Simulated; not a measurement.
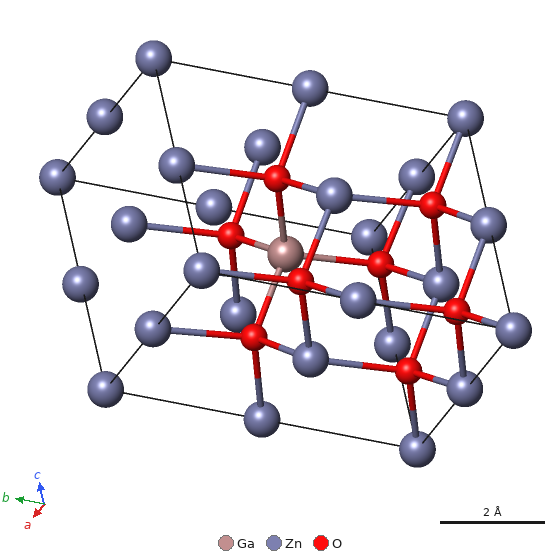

Shown here is a ball-and-stick view of the crystal, taken from a general direction. The edges of the supercell are marked. The host is ZnO, in a cell of 16 sites, and the cell is neutral.

What imperfection does the supercell contain?

Gallium on a zinc site (a substitutional impurity). It is bonded to four O in a tetrahedral arrangement at about 1.9 Å.

The numbers come from DFT PBE, scalar-relativistic, plane waves, PAW, using a 420 eV plane-wave basis, k-grid 3×3×3, Gaussian smearing of 0.01 eV, collinear spins.

Does the defective cell carry a moment?

Yes, a net moment of 0.1 μB per cell in this solution, though bands are partly filled on the k-mesh, so it needn't be a moment of the defect.

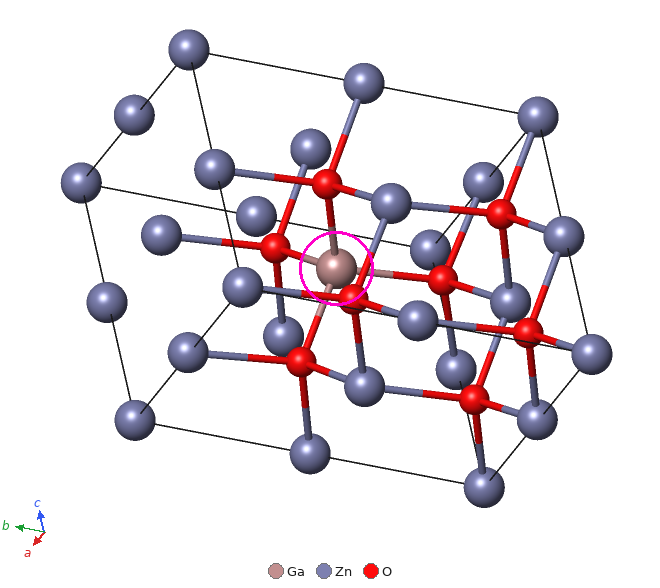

The same cell with a ring at the defect's site.

The atoms were relaxed in the host's cell with DFT PBE, scalar-relativistic, plane waves, PAW.

Run time: the PBE relaxation behind this (16 atoms in its input) took 26 s on 4 threads of Arm Neoverse V2, with a peak memory of 0.74 GiB. The machine was shared, so the time is rough. The program was a development build.
